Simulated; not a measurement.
A structure file:

```
CELL_PARAMETERS angstrom
5.12000 0.00000 0.00000
-2.56000 4.43405 0.00000
0.00000 0.00000 4.12000
ATOMIC_POSITIONS crystal
Co 0.83300 0.66600 0.25000
Co 0.16700 0.83300 0.75000
Co 0.33400 0.16700 0.25000
Co 0.16700 0.33400 0.75000
Co 0.83300 0.16700 0.25000
Co 0.66600 0.83300 0.75000
W 0.33333 0.66667 0.25000
W 0.66667 0.33333 0.75000
```

Question: What crystal do these data define?

Answer: The stoichiometry is Co3W. Space group P6_3/mmc (No. 194), lattice primitive hexagonal. In the cell are 6 Co, 2 W, which makes 2 formula units. Around each Co lie eight Co and four W in an anticuboctahedral arrangement (2.54 to 2.57 Å to Co, 2.53 to 2.56 Å to W). The coordination shell of W holds twelve Co in an anticuboctahedral arrangement at 2.53 to 2.56 Å. The bonds build a three-dimensional framework.

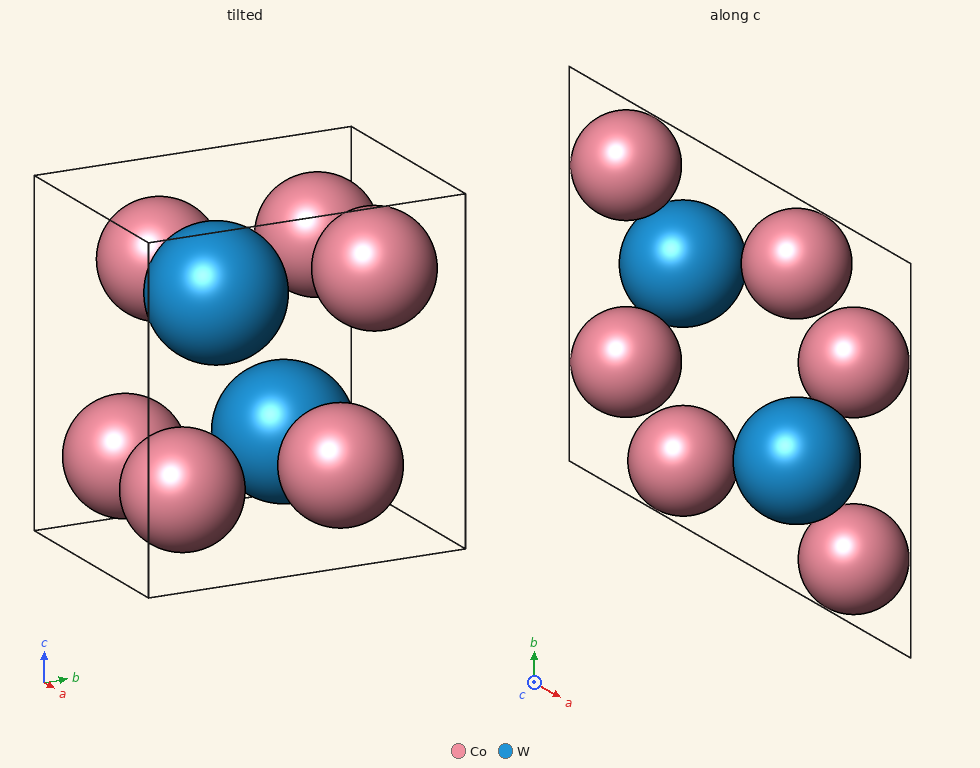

This spheres-only model is shown slightly off an axis and along the c axis. Atoms at the boundary of the conventional unit cell (the box) are drawn once for each face, edge or corner they touch.

The initial geometry was a structure as deposited in the Crystallography Open Database. Earlier steps of the study, as a rule a relaxation of our own, may have changed the cell and positions, so they can lie some per cent off the listed ones. It went into a calculation with the program.

At this level of theory the run's own cell isn't at rest (force components up to 0.8 eV/Å), so its distances can differ from those at equilibrium, the more so the softer the solid.

The PBE single point behind this (8 atoms in its input) took 3.2 min (wall time) on 2 threads of AMD EPYC (Zen 3), with a peak memory of 1.3 GiB. Launch command: `dft run input.yaml --threads 2 --pin off --max-ram 5120MiB --backend cpu --events-out ev --progress --plain --runs-dir out`. The host was shared with other jobs. The program was a development build.
